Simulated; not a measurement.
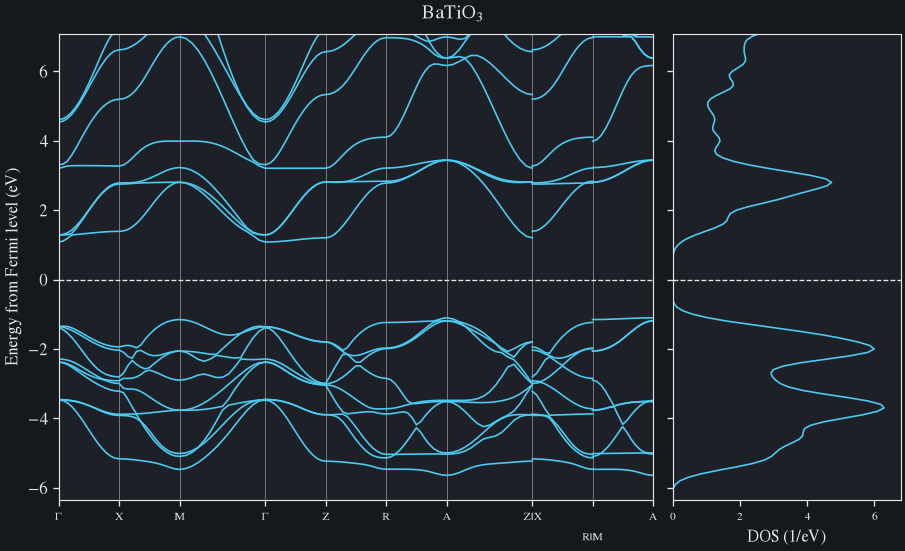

What does this figure show?

Band structure and density of states of BaTiO₃, space group P4mm, 5 atoms in the cell (a = 4.000 Å, c = 4.018 Å (tetragonal axes)). Method: r2SCAN, built-in PAW, no spin polarisation, no spin-orbit coupling, 7×7×7 k mesh, 500 eV cutoff, Fermi-Dirac smearing of 0.05 eV. Energies are counted from the Fermi level. The DOS curve is built from the levels of the k mesh with Gaussians 0.55 eV wide, which also blur the band edges; ripples of that width can come from the mesh.

The bands leave a gap. The gap along this path is 2.19 eV and indirect, from the valence-band top at A to the conduction-band bottom at Γ; the smallest direct gap is 2.44 eV, at Γ. At M the top valence band lies only 0.05 eV lower. The top valence level at A is a single band, not degenerate (spin aside). The next level lies only 0.09 eV lower. The top valence band spans 1.0 eV and the lowest conduction band 2.4 eV. The direct gaps are 3.96 eV at M, 2.44 eV at Γ and 4.02 eV at R.

The PAW data sets were made with another functional. LDA, GGA and most meta-GGA functionals understate gaps.

The r2SCAN band structure behind this (5 atoms in its input) took 35 s on 2 threads of Intel Xeon at 2.5 GHz (Skylake/Cascade Lake), with a peak memory of 0.55 GiB. Launch command: `dft run input.yaml --threads 2 --pin off --max-ram 5632MiB --backend cpu --events-out ev --progress --plain --runs-dir out`. The host was shared, so the time is rough. The program was a development build.
